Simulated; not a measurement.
**TiO$_{2}$: single-point calculation (part 1 of 2)**

TiO$_{2}$ (slab, 18 atoms in the cell), computed with DFT PBEsol, scalar-relativistic, plane waves, PAW, no spin polarisation.

The structure derives from an entry of the Crystallography Open Database. It belongs to a series of runs on one base structure; here: (1 0 0) slab cut from the bulk. Figures and captions count atoms from 1; the log counts them from 0 in places.

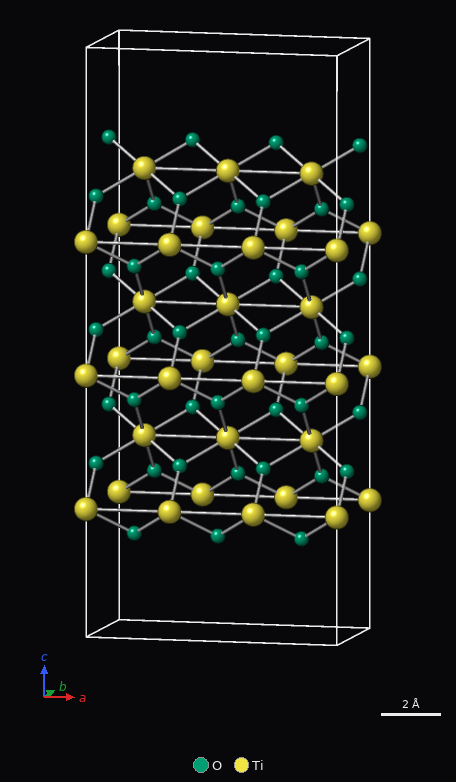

The input geometry (ball-and-stick view of the 3 × 1 repeat of the cell, with the vacuum cut short, seen slightly off an axis). An atom can appear more than once, as a periodic image.

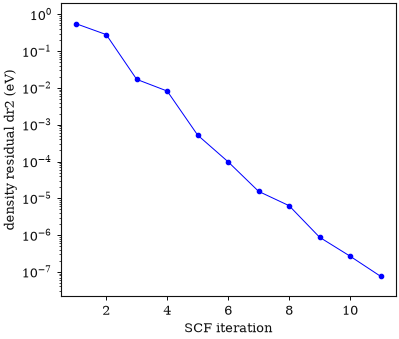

Convergence of the self-consistent field: density residual dr2 against the SCF iteration. The residual falls at every step.

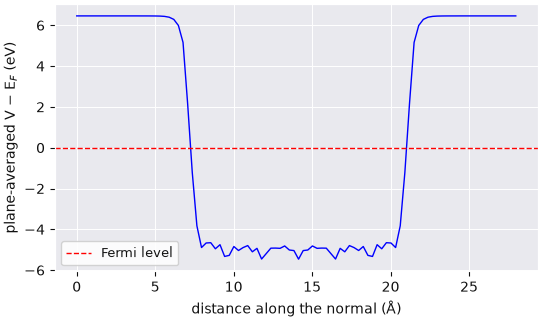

Plane average of the electrostatic potential energy of an electron across the cell, from the Fermi level. The vacuum level lies 6.46 eV above the Fermi level.

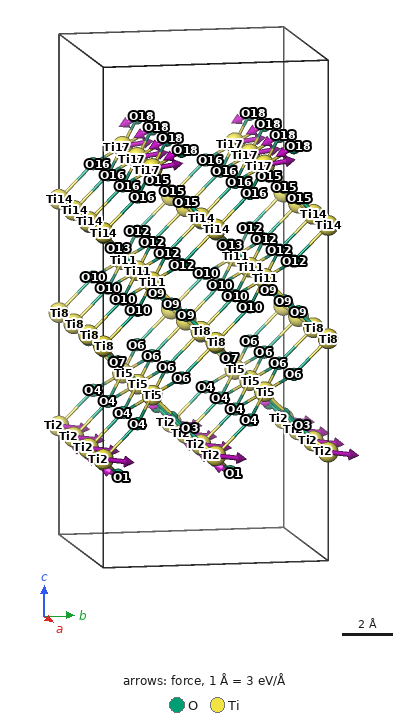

Forces on the atoms as pink arrows (ball-and-stick view of the 3 × 2 repeat of the cell, with the vacuum cut short, seen slightly off an axis; atoms are numbered from 1 in the order of the input); the smallest are left out. The largest act on Ti2, Ti17 (3.87 eV/Å); O1, O18 (2.49 eV/Å). The geometry is not a stationary point of this energy.

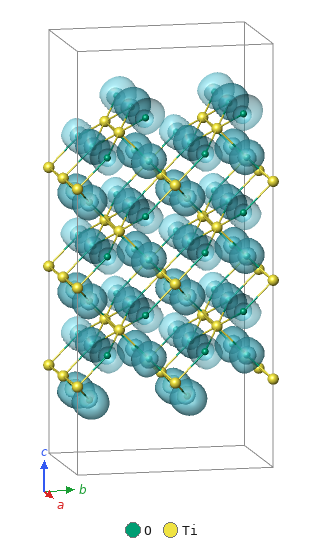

Isosurface of the electron localisation function at 0.75 (cyan), seen slightly off an axis. Only the valence region is drawn (cores and ρ < 0.01 e/Å³ removed). Sticks mark near contacts. Along the contacts the grid gives the following. Ti–O (1.94 Å): the ELF is about 0.20 at the midpoint. Ti–Ti (2.94 Å): the ELF is about 0.10 at the midpoint. The plotted fields are those of the smooth pseudo-waves, so they aren't physical inside the PAW spheres.

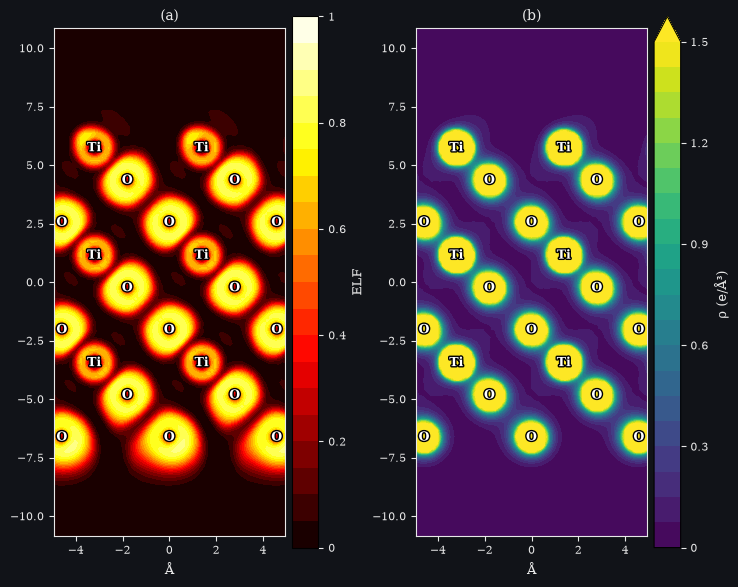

(a) electron localisation function; (b) valence charge density (pseudo) on the (100) plane of the calculation cell, a cut from vacuum to vacuum. The section cuts through O and Ti sites. The density dies away to nearly zero in the vacuum. The strong features right at Ti lie inside the PAW spheres (semicore, d or f shells) and say nothing about bonding.

The input that produced these results follows, with the program's output.

### Input
```yaml
crystal:
  lattice:
    - [2.9389939992, 0.0, 0.0]
    - [0.0, 4.5912476233, 0.0]
    - [0.0, 0.0, 28.2738593696]
  atoms:
    - { symbol: O, position: [0.5, 0.1955612568, 0.2652626902] }
    - { symbol: Ti, position: [0.0, 0.0, 0.297018884] }
    - { symbol: O, position: [0.5, 0.8044387432, 0.3287750777] }
    - { symbol: O, position: [0.0, 0.3044387432, 0.3464551367] }
    - { symbol: Ti, position: [0.5, 0.5, 0.3782113304] }
    - { symbol: O, position: [0.0, 0.6955612568, 0.4099675241] }
    - { symbol: O, position: [0.5, 0.1955612568, 0.4276475831] }
    - { symbol: Ti, position: [0.0, 0.0, 0.4594037768] }
    - { symbol: O, position: [0.5, 0.8044387432, 0.4911599705] }
    - { symbol: O, position: [0.0, 0.3044387432, 0.5088400295] }
    - { symbol: Ti, position: [0.5, 0.5, 0.5405962232] }
    - { symbol: O, position: [0.0, 0.6955612568, 0.5723524169] }
    - { symbol: O, position: [0.5, 0.1955612568, 0.5900324759] }
    - { symbol: Ti, position: [0.0, 0.0, 0.6217886696] }
    - { symbol: O, position: [0.5, 0.8044387432, 0.6535448633] }
    - { symbol: O, position: [0.0, 0.3044387432, 0.6712249223] }
    - { symbol: Ti, position: [0.5, 0.5, 0.702981116] }
    - { symbol: O, position: [0.0, 0.6955612568, 0.7347373098] }
basis:
  ecutwfc: 420
kpoints:
  mp_grid: { grid: [9, 6, 1] }
hamiltonian:
  xc: pbesol
scf:
  occupations: { method: gaussian, width: 0.05 }
output:
  forces: true
  stress: true
  eigenvalues: true
  write_density: true
  write_potential: true
  elf: true
  volumetric_format: npy
efield:
  axis: 3
  dipole_correction: true
  ramp_width: 0.04
```

Command:
```bash
dft run input.yaml --threads 2 --pin off --max-ram 5120MiB --backend cpu --events-out ev --progress --plain --runs-dir out
```

### Output
```
Engine: dft, aarch64-unknown-linux-gnu
Pseudopotentials: kind: paw
Pseudopotential: O, paw, valence charge 6, recommended cutoff 420 eV (normal), O.paw
Pseudopotential: Ti, paw, valence charge 12, recommended cutoff 420 eV (normal), Ti.paw
Functional definition: PBEsol
  exchange = pbesol_x
  correlation = pbesol_c
Crystal: 18 atoms, lattice volume = 381.518 Å³
Basis set: ecut = 420 eV, 7413 PW (Γ), exchange–correlation on 40×64×384 points (8 copies of the dense FFT grid, shifted against one another)
Bands: 90, of which v1, the nominal top of the filled ones, is band 72 counted from 1 (71 counted from 0)
Symmetry: 2 space group operations
k-points: 20 of 54 (time reversal used)
Non-local potential: O, projectors of the file, l = 0: 2, l = 1: 2, l = 2: 1
Non-local potential: Ti, projectors of the file, l = 0: 3, l = 1: 2, l = 2: 3, l = 3: 1
PAW form: soft (Blöchl's): semilocal exchange-correlation on the pseudo side does not see the compensation charge
PAW frozen core: O, regenerated for the run's functional, and the local potential with it (the file was generated under x = pbe(κ = 0.804, μ = 0.2195149727645171), c = pbe(β = 0.06672455060314922))
PAW frozen core: Ti, regenerated for the run's functional, and the local potential with it (the file was generated under x = pbe(κ = 0.804, μ = 0.2195149727645171), c = pbe(β = 0.06672455060314922))
PAW one-centre angular grid: O, 110 points (default); XC on 64 Gauss nodes
PAW one-centre angular grid: Ti, 590 points (default); XC on 64 Gauss nodes
Initial density: superposition of atomic densities (neutral atoms: chi_scale 0, normalization atom), corrected by the library's trained network
Initial wavefunctions: pseudopotential atomic-orbital guess
Functional: x = pbesol(κ = 0.804, μ = 0.12345679012345678), c = pbesol(β = 0.046)
```

Time and hardware: the PBEsol single point behind this (18 atoms in its input) took 51 s of wall time on 2 threads of Arm Neoverse V2, with a peak memory of 0.92 GiB. The host was shared, so the time is rough. The program was a development build.
